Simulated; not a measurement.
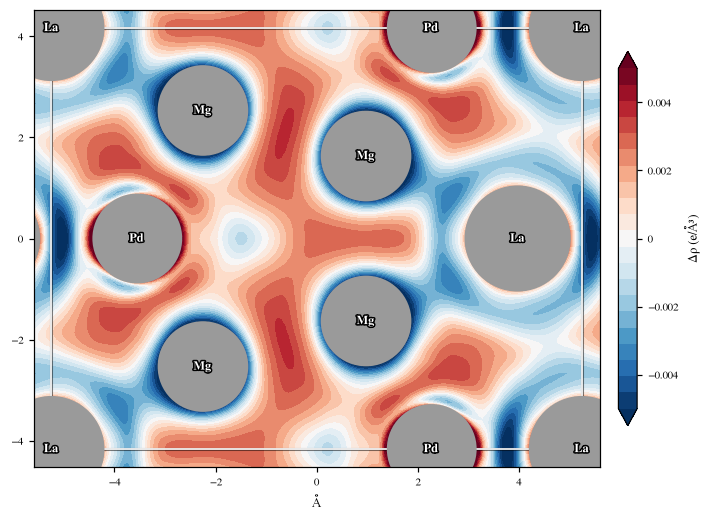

LaMg2Pd: difference of two self-consistent densities at the same geometry, ρ(r2SCAN) − ρ(PBE), on the (100) plane of the conventional cell. Grey discs cover the cores, where the PAW densities can't be compared. Cores are masked to 1.0 Å (La), 0.9 Å (Mg) and 0.9 Å (Pd).

Space group Cmcm. The cell comes from a database of computed structures, not from a measurement.

Both runs: unnamed code, scalar-relativistic, plane waves and PAW, same cutoff, k-points and PAW files (made with PBE).

### How does the change of level move the electrons?

Against PBE, and outside the masked cores, the largest gain lies at the edge of the masked core of Pd, and the largest loss, 0.006 e/Å³, lies 1.5 Å from a palladium nucleus and 1.5 Å from a lanthanum one. Bader charges are La +1.01, Mg +0.89 and Pd −2.79 e with PBE and La +1.16, Mg +0.93 and Pd −3.02 e with r2SCAN. Among metals such charges hang on how the charge between the atoms is shared out. At this volume the pressure is 1 GPa with PBE and 0 GPa with r2SCAN.

Run times: 2.6 min (r2SCAN) and 110 s (base cell), on 2 threads of Arm Neoverse N1, on a shared host.
